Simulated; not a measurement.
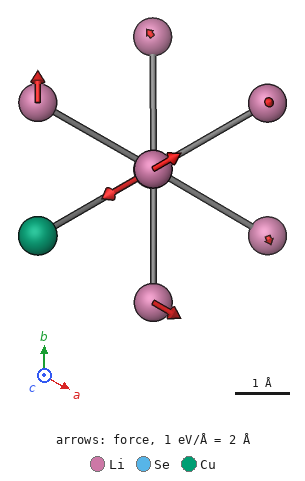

Starting geometry of a defect cell of composition Li₃₂CuSe₁₆ (cell charge +1) with the computed forces as red arrows. Style: ball-and-stick. Shown: the atoms within 4.2 Å of the atom that moves most (axes of the cell of the calculation), along the c axis.

Case: Cu interstitial, charge +1, atoms relaxed at the host's cell.

The calculation used DFT PBE, scalar-relativistic, plane waves, PAW. (plane-wave cutoff 420 eV; k-point mesh 2 × 2 × 2; occupations gaussian; smearing width 0.01 eV; mesh shifted by (0.5, 0.5, 0.5); collinear spin; atoms relaxed in a fixed cell; force threshold 0.025 eV/Å; at most 45 steps)

Q: What follows when this structure is relaxed?

A: It isn't relaxed: the largest force vector, on Se atoms, is 0.69 eV/Å. The atoms end up moving mostly along the starting forces (cosine between the two patterns 0.94). The energy falls by 0.365 eV per cell of the calculation in 2 accepted moves (3 points after the start). Largest force component: 0.69 eV/Å at the start, 0.012 eV/Å at the end. 1 step only repeated the SCF at the same geometry. The largest moves, 0.13 Å, are those of Se atoms. By element the largest moves are Se 0.13 Å, Li 0.07 Å. Cu stays in place. The cell stays as it was. Some distances before and after: Cu–Se 3.046 → 2.915 Å, Li–Se 2.597 → 2.661 Å, Li–Se 2.634 → 2.588 Å. The program noted that the starting moments weren't kept.

Limits of the set-up: the cell is charged, on a uniform background, and energies carry no finite-size correction.

Timing: the PBE relaxation behind this (49 atoms in its input) took 1.7 min on 4 threads of Arm Neoverse V2, with a peak memory of 3.5 GiB. The command was `dft run input.yaml --threads 4 --pin off --max-ram 6144MiB --backend cpu --events-out ev --progress --plain --runs-dir out`. The machine was shared, and the program was a development build.
